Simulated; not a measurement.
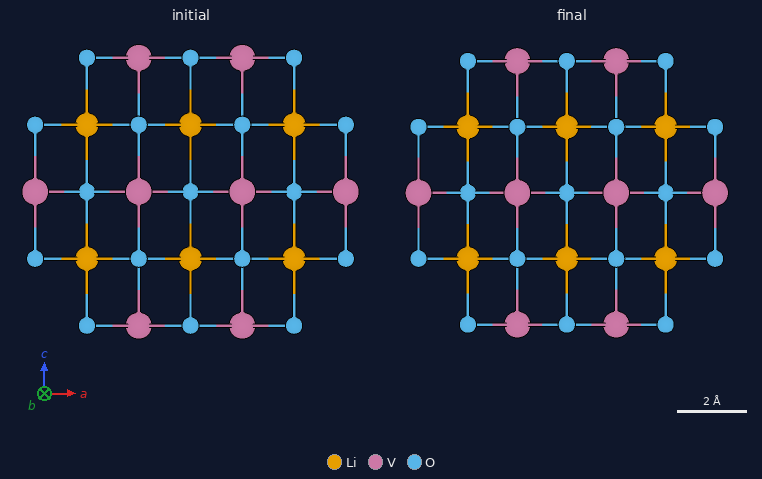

The structure of solid LiVO2 (set up in P4/mmm) (coarse preliminary run) before (left) and after (right) a relaxation, at one scale.

A ball-and-stick model of the cell of the calculation, repeated 2 × 1 × 1 with one cell outlined, seen along the b axis.

The calculation used an electronic-structure code, DFT PBEsol, scalar-relativistic, plane waves, PAW. Settings: plane-wave cutoff 420 eV; k-point mesh 6 × 6 × 6; occupations gaussian; smearing width 0.1 eV; collinear spin; cell and atoms relaxed; force threshold 0.05 eV/Å; at most 80 steps.

Q: What changed between the two?

A: No atom moves by more than 0.005 Å relative to the cell. The drawn cell changes as follows: a = b 3.030 → 2.892 Å (−4.6 %), c 3.918 → 3.855 Å (−1.6 %); the volume changes by −10.4 %. Among the contacts that change: V–V 3.030 → 2.892 Å, O–V 2.142 → 2.045 Å, Li–O 2.142 → 2.045 Å, Li–V 2.903 → 2.810 Å. The space group stays P4/mmm (No. 123). After 4 accepted moves (6 points after the start) the energy has fallen by 56.6 meV per atom. All forces vanish by symmetry, so only the cell relaxes. Pressure: −16.98 GPa at the start and 0.00 GPa at the end. At 2 points the geometry stayed and the basis and grid were re-selected for the new cell (energy shift of 2.5 meV per atom at most each time). The run took about 30 core-seconds on a shared host.
